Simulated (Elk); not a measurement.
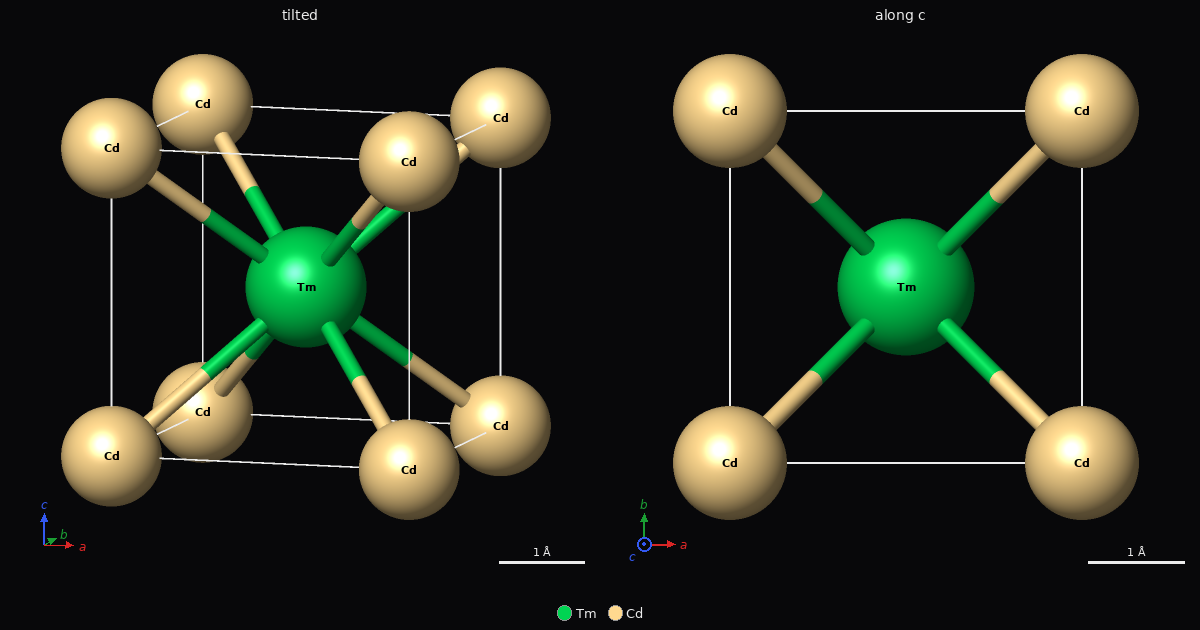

This ball-and-stick model is shown slightly off an axis and along the c axis. The lines enclose the conventional unit cell; boundary atoms appear with their images.

Read off the composition.

Answer. TmCd. The cell holds 1 Tm, 1 Cd, counting shared atoms by their share.

Which of the Bravais lattices applies?

Answer. Primitive cubic.

What is the Hermann-Mauguin symbol of the space group?

Answer. Pm-3m (No. 221), with Tm on 1b and Cd on 1a.

Identify the structure type.

Answer. Caesium chloride (CsCl, B2) type.

It goes back to a structure listed in the Materials Project. Earlier steps of the study may have refined or changed the cell and positions. It went into a calculation with Elk.

The Elk run behind this (2 atoms in its input) took 1.9 min of wall time on one thread (processor not recorded).
